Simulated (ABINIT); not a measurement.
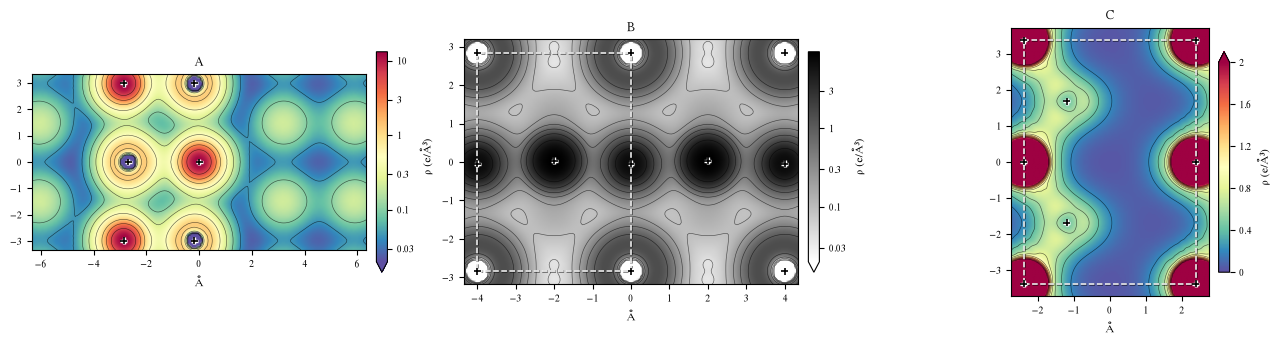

The valence charge density (pseudo) of 3 systems, each on a plane through atoms (crosses mark nuclei in the plane).

Theory: Kohn-Sham DFT of a periodic cell, LDA, JTH PAW LDA v2.0 in ABINIT 10.8.3.

System 1: BaTiO3, the (101) plane of the conventional cell. Space group P4mm; not relaxed (largest force 0.4 eV/Å); computed pressure about −7 GPa in this cell.

```
Ba Ti O
1.0
     3.99980    0.00000    0.00000
     0.00000    3.99980    0.00000
     0.00000    0.00000    4.01800
Ba Ti O
1 1 3
Direct
  0.00000 0.00000 0.00000
  0.50000 0.50000 0.49000
  0.00000 0.50000 0.51700
  0.50000 0.00000 0.51700
  0.50000 0.50000 0.01900
```

System 2: BAs, the (011) plane of the conventional cell. Space group F-43m; computed pressure about −4 GPa in this cell.

```
As B
1.0
     4.77700    0.00000    0.00000
     0.00000    0.00000   -4.77700
     0.00000    4.77700    0.00000
As B
4 4
Direct
  0.75000 0.75000 0.25000
  0.25000 0.75000 0.75000
  0.25000 0.25000 0.25000
  0.75000 0.25000 0.75000
  0.50000 0.50000 0.00000
  0.00000 0.50000 0.50000
  0.00000 0.00000 0.00000
  0.50000 0.00000 0.50000
```

System 3: PbS, the (101) plane of the conventional cell. Space group Cmcm; a cell that goes back to a database of computed crystals (as listed there, or changed since), not necessarily the ambient phase; computed pressure about −4 GPa in this cell.

```cif
data_structure
_symmetry_space_group_name_H-M 'P 1'
_symmetry_Int_Tables_number 1
_cell_length_a 4.1599
_cell_length_b 11.9826
_cell_length_c 4.2793
_cell_angle_alpha 90.000
_cell_angle_beta 90.000
_cell_angle_gamma 90.000
_cell_volume 213.31
loop_
_atom_site_label
_atom_site_type_symbol
_atom_site_fract_x
_atom_site_fract_y
_atom_site_fract_z
_atom_site_occupancy
Pb1 Pb 0.00000 0.86944 0.25000 1
Pb2 Pb 0.50000 0.36944 0.25000 1
Pb3 Pb 0.00000 0.13056 0.75000 1
Pb4 Pb 0.50000 0.63056 0.75000 1
S1 S 0.00000 0.64520 0.25000 1
S2 S 0.50000 0.14520 0.25000 1
S3 S 0.00000 0.35480 0.75000 1
S4 S 0.50000 0.85480 0.75000 1
```

Q: Match each panel to its system.

A: Panel A is system 3, PbS: the plane holds Pb and S. Pb–S (2.69 Å): the density is about 0.38 e/Å³ at the midpoint. Panel B is system 1, BaTiO3: the plane holds Ba, Ti and O. Ba–O (2.79 Å): ρ at the midpoint is about 0.21 e/Å³. Panel C is system 2, BAs: the plane holds As and B. B–As (2.07 Å): ρ at the midpoint is about 0.78 e/Å³.

Cost: 3 timed runs behind this (LDA single point; inputs of 2 to 5 atoms) needed 16 to 99 s of wall time each, on one thread of Arm Neoverse V1 or Arm Neoverse V2. Launch command: `abinit run.abi > log 2>&1`. The hosts were shared, so the times are rough.
